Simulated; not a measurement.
# What a change does: single-point calculation on MoSi₂

System: MoSi₂ (I4/mmm, 3 atoms in the cell).
Method of run A: Kohn-Sham DFT of a periodic cell, PBEsol, built-in PAW, no spin polarisation.

The structure derives from an entry of the Crystallography Open Database. Text and figures count atoms from 1; the logs count them from 0 in places.

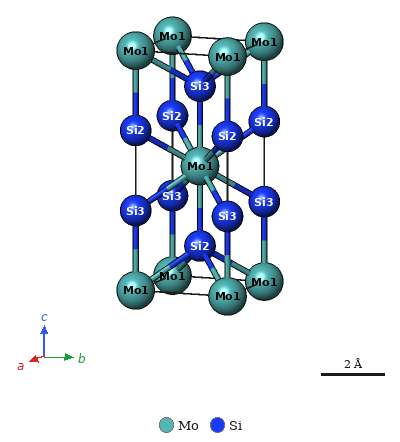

The structure as given in the input (ball-and-stick view of the cell 2 times as large as that of the calculation, set on its symmetry axes, seen slightly off an axis; atoms are numbered from 1 in the order of the input).

## Input file, run A
```yaml
crystal:
  lattice:
    - [-1.5892614214, 1.5892614214, 3.9041200105]
    - [1.5892614214, -1.5892614214, 3.9041200105]
    - [1.5892614214, 1.5892614214, -3.9041200105]
  atoms:
    - { symbol: Mo, position: [0.0, 0.0, 0.0] }
    - { symbol: Si, position: [0.667, 0.667, 0.0] }
    - { symbol: Si, position: [0.333, 0.333, 0.0] }
hamiltonian:
  xc: pbesol
  pseudopotentials: { kind: paw }
kpoints:
  mp_grid: { grid: [12, 12, 12] }
scf:
  occupations: { method: fermi_dirac, width: 0.05 }
output:
  forces: true
  stress: true
  eigenvalues: true
  write_density: true
  write_potential: true
  elf: true
  volumetric_format: npy
```

Command:
```bash
dft run input.yaml --threads 2 --pin off --max-ram 5632MiB --backend cpu --events-out ev --progress --plain --runs-dir out
```

Hardware: 2 threads of AMD EPYC (Zen 3), 189 GiB of memory available, shared host.

## Output, shortened to warnings, some set-up lines, iterations and results (run A)
```
Basis set: ecut = 420 eV, 769 PW (Γ), exchange–correlation on 64×64×64 points (8 copies of the dense FFT grid, shifted against one another)
Symmetry: 16 space group operations
k-points: 163 of 1728
Initial density: superposition of atomic densities (neutral atoms: chi_scale 0, normalization atom), corrected by the library's trained network
[...]
SCF iter   1: F=—  HF=-6142.262820 eV  |F-HF|=—  |Δ(HF+E_count)|=         —  Δρ=5.59e-3  dr2=9.36e-3  ethr=1.77e-3  ⟨swp⟩=5.4  Hψ=14073  notcnv=0
SCF iter   2: F=—  HF=-6142.260416 eV  |F-HF|=—  |Δ(HF+E_count)|=   2.40e-3  Δρ=2.13e-3  dr2=5.37e-4  ethr=4.25e-5  ⟨swp⟩=2.1  Hψ=5203  notcnv=0
SCF iter   3: F=—  HF=-6142.260393 eV  |F-HF|=—  |Δ(HF+E_count)|=   2.32e-5  Δρ=7.53e-4  dr2=5.63e-5  ethr=2.44e-6  ⟨swp⟩=2.0  Hψ=3391  notcnv=0
SCF iter   4: F=—  HF=-6142.260401 eV  |F-HF|=—  |Δ(HF+E_count)|=   8.42e-6  Δρ=1.12e-4  dr2=1.36e-6  ethr=2.56e-7  ⟨swp⟩=1.3  Hψ=2716  notcnv=0
SCF iter   5: F=-6142.260402 eV  HF=-6142.260402 eV  |F-HF|=6.77e-9  |Δ(HF+E_count)|=   4.12e-7  Δρ=1.09e-5  dr2=2.55e-8  ethr=6.20e-9  ⟨swp⟩=2.5  Hψ=4189  notcnv=0
SCF iter   6: F=-6142.260402 eV  HF=-6142.260402 eV  |F-HF|=1.60e-10  |Δ(HF+E_count)|=   3.03e-9  Δρ=2.57e-6  dr2=6.90e-10  ethr=1.16e-10  ⟨swp⟩=5.2  Hψ=12857  notcnv=0
SCF 1 converged in 6 iterations: F = -6142.260402 eV  dr2 = 6.90e-10
SCF converged after 6 iterations
Free energy (F): -6142.260402 eV
Harris-Foulkes:  -6142.260402 eV  (|F-HF|=1.60e-10)
Internal energy: -6142.258234 eV  (E = F + TS)
E sigma→0 (E₀):  -6142.259318 eV
Entropy (-TS):   -0.002168 eV (-0.723 meV/atom)
Fermi energy:    16.276439 eV
--- Per-component energies (eV) ---
  E_band       = -40.645991
  E_kinetic    = 533.017302
  E_local      = -1135.813693  (includes V_loc(G=0)·N_el)
  E_nonlocal   = 195.005477
  E_hartree    = 423.498159
  E_xc         = -297.349234
  E_vxc        = -329.526494  (∫ρ·V_xc dr)
  E_paw        = -4141.828915  (= ΣΔE_a)
  E_vpaw       = -150.324751  (= ΣTr[D̂ρ^β])
  E_aug_tail   = 0.000030  (compensation charges beyond the density's cutoff)
  E_ewald      = -1719.059780
  E_core_change = 0.272421  (= ΣΔE_core)
  E_smearing   = -0.002168  (= −TS)
  E_closure    = 0.000000  (closes the sum)
  Σ components = -6142.260402   (vs F -6142.260402, Δ=0.00e0)
--- Forces (eV/Å), atoms counted from 1 ---
  atom   1  Mo     0.00000000     0.00000000     0.00000000
  atom   2  Si    -0.00000000     0.00000000    -0.29618967
  atom   3  Si     0.00000000     0.00000000     0.29618967
  max |Σ_I F_I| component: 4.16e-17 eV/Å
--- Stress (GPa, compression-positive) ---
        1.942185       0.000000       0.000000
        0.000000       1.942185       0.000000
        0.000000       0.000000       1.265659
  P = ⅓ Tr σ = 1.7167 GPa (17.167 kbar)
```

For run B the input was changed thus:
```diff
-  xc: pbesol
+  xc: r2scan
-  write_density: true
-  write_potential: true
-  elf: true
-  volumetric_format: npy
```

Predict how the results change.

The total energies belong to different methods, so their difference says nothing on which is more stable or more accurate. The pressure goes from 1.72 to 3.16 GPa. The largest force goes from 0.296 to 0.321 eV/Å. The functional changes from PBEsol to r2SCAN. The SCF takes 7 iterations against 6. The default cutoff goes from 420 to 500 eV with the change. The plane waves at Γ go from 769 to 1015. On the same kind of shared host run B took about 1.8 times as long.

## Output, shortened to warnings, some set-up lines, iterations and results (run B)
```
Basis set: ecut = 500 eV, 1015 PW (Γ), FFT grids on a1+a3, a2+a3, a3, exchange–correlation on 96×96×144 points (64 copies of the dense FFT grid, shifted against one another)
Symmetry: 16 space group operations
k-points: 163 of 1728
Initial density: superposition of atomic densities (neutral atoms: chi_scale 0, normalization atom), corrected by the library's trained network
[...]
SCF iter   1: F=—  HF=-6247.095481 eV  |F-HF|=—  |Δ(HF+E_count)|=         —  Δρ=7.98e-3  dr2=1.89e-2  dr2_τ=3.70e-2  ethr=1.77e-3  ⟨swp⟩=5.8  Hψ=13963  notcnv=0
SCF iter   2: F=—  HF=-6247.132340 eV  |F-HF|=—  |Δ(HF+E_count)|=   3.69e-2  Δρ=5.03e-3  dr2=7.82e-3  dr2_τ=1.29e-4  ethr=8.59e-5  ⟨swp⟩=2.0  Hψ=5542  notcnv=0
SCF iter   3: F=—  HF=-6247.131481 eV  |F-HF|=—  |Δ(HF+E_count)|=   8.59e-4  Δρ=6.52e-4  dr2=1.51e-4  dr2_τ=5.18e-5  ethr=3.55e-5  ⟨swp⟩=2.0  Hψ=4178  notcnv=0
SCF iter   4: F=—  HF=-6247.131498 eV  |F-HF|=—  |Δ(HF+E_count)|=   1.71e-5  Δρ=2.33e-4  dr2=1.44e-5  dr2_τ=1.87e-6  ethr=6.86e-7  ⟨swp⟩=2.3  Hψ=4099  notcnv=0
SCF iter   5: F=—  HF=-6247.131507 eV  |F-HF|=—  |Δ(HF+E_count)|=   9.30e-6  Δρ=6.33e-5  dr2=2.44e-6  dr2_τ=2.86e-7  ethr=6.57e-8  ⟨swp⟩=2.0  Hψ=3586  notcnv=0
SCF iter   6: F=—  HF=-6247.131507 eV  |F-HF|=—  |Δ(HF+E_count)|=   5.56e-8  Δρ=2.38e-5  dr2=1.51e-7  dr2_τ=1.77e-8  ethr=1.11e-8  ⟨swp⟩=2.6  Hψ=3740  notcnv=0
SCF iter   7: F=-6247.131508 eV  HF=-6247.131508 eV  |F-HF|=3.87e-8  |Δ(HF+E_count)|=   3.29e-7  Δρ=8.41e-6  dr2=1.98e-8  dr2_τ=1.14e-9  ethr=4.55e-10  ⟨swp⟩=5.1  Hψ=10305  …
SCF 1 converged in 7 iterations: F = -6247.131508 eV  dr2 = 1.98e-8
SCF converged after 7 iterations
Free energy (F): -6247.131508 eV
Harris-Foulkes:  -6247.131508 eV  (|F-HF|=3.87e-8)
Internal energy: -6247.129181 eV  (E = F + TS)
E sigma→0 (E₀):  -6247.130344 eV
Entropy (-TS):   -0.002327 eV (-0.776 meV/atom)
Fermi energy:    16.364450 eV
--- Per-component energies (eV) ---
  E_band       = -54.141342
  E_kinetic    = 532.143573
  E_local      = -1130.048551  (includes V_loc(G=0)·N_el)
  E_nonlocal   = 190.347207
  E_hartree    = 422.859857
  E_xc         = -286.618340
  E_vxc        = -364.069457  (∫ρ·V_xc dr)
  E_paw        = -4256.379083  (= ΣΔE_a)
  E_vpaw       = -149.854857  (= ΣTr[D̂ρ^β])
  E_aug_tail   = 0.000007  (compensation charges beyond the density's cutoff)
  E_vtau       = 21.623745  (kinetic-family band-sum trace: ∫τ·v_τ [+ j·A + Jᵃ·Aᵃ] dr)
  E_ewald      = -1719.059780
  E_core_change = -0.374070  (= ΣΔE_core)
  E_smearing   = -0.002327  (= −TS)
  E_closure    = -0.000000  (closes the sum)
  Σ components = -6247.131508   (vs F -6247.131508, Δ=0.00e0)
--- Forces (eV/Å), atoms counted from 1 ---
  atom   1  Mo     0.00000000     0.00000000    -0.00000000
  atom   2  Si    -0.00000000     0.00000000    -0.32056322
  atom   3  Si     0.00000000     0.00000000     0.32056322
  max |Σ_I F_I| component: 5.55e-17 eV/Å
--- Stress (GPa, compression-positive) ---
        3.834465       0.000000       0.000000
        0.000000       3.834465       0.000000
        0.000000       0.000000       1.815432
  P = ⅓ Tr σ = 3.1615 GPa (31.615 kbar)
```

## The two runs side by side

| quantity | run A | run B |
| --- | --- | --- |
| outcome | converged | converged |
| free energy per atom (eV) | −2047.4201 | −2082.3772 |
| energy per atom, smearing taken to zero (eV) | −2047.4198 | −2082.3768 |
| gap on the mesh (eV) | 0.00 | 0.00 |
| pressure (GPa) | 1.72 | 3.16 |
| largest force (eV/Å) | 0.296 | 0.321 |
| SCF iterations | 6 | 7 |
| irreducible k-points | 163 | 163 |
| plane waves at Γ | 769 | 1015 |
| wall time (shared host) | 5.6 s | 10 s |
